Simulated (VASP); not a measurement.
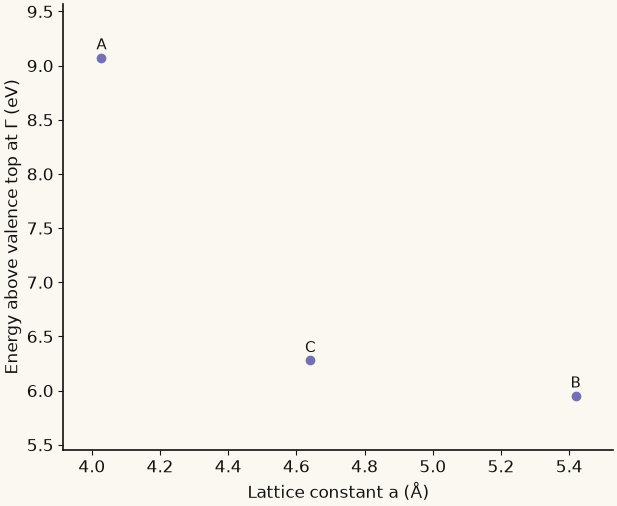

Lowest conduction level at Γ, counted from the valence-band top at Γ, for three rocksalt crystals against the lattice constant, each in its database cell. All by VASP with PBE, without spin-orbit coupling, no moments; potentials: VASP PAW PBE potentials, release 64 (F, Li); VASP PAW PBE potentials, release 64 (Na_pv, F); VASP PAW PBE potentials, release 64 (K_sv, F).

Which letter is which compound? They are LiF, NaF and KF.

Answer. A is LiF; B is KF; C is NaF.

How does the value at Γ change from Li to K?

Answer. LiF 9.07, NaF 6.28 and KF 5.95 eV: it falls at each step to the heavier element.

| compound | a (Å) | k mesh | Γ (eV) |
| --- | --- | --- | --- |
| LiF | 4.028 | 11×11×11 | 9.07 |
| NaF | 4.640 | 10×10×10 | 6.28 |
| KF | 5.419 | 8×8×8 | 5.95 |

LDA, GGA and most meta-GGA functionals understate gaps. KF: the cell was derived from a database entry in an earlier step, so it needn't be the measured one. The cells aren't all at rest for this functional, so they lie at different pressures.

Wall times with 2 atoms in the input: PBE band structure, 7.3 s; PBE single point (2 runs), 7.5 to 10 s each. They ran on one MPI rank of various AMD EPYC and Intel Xeon processors. Launch command: `mpirun -np 1 vasp_std > vasp.out`. The times give a sense of scale, and aren't a controlled comparison. The hosts were shared, so the times are rough.
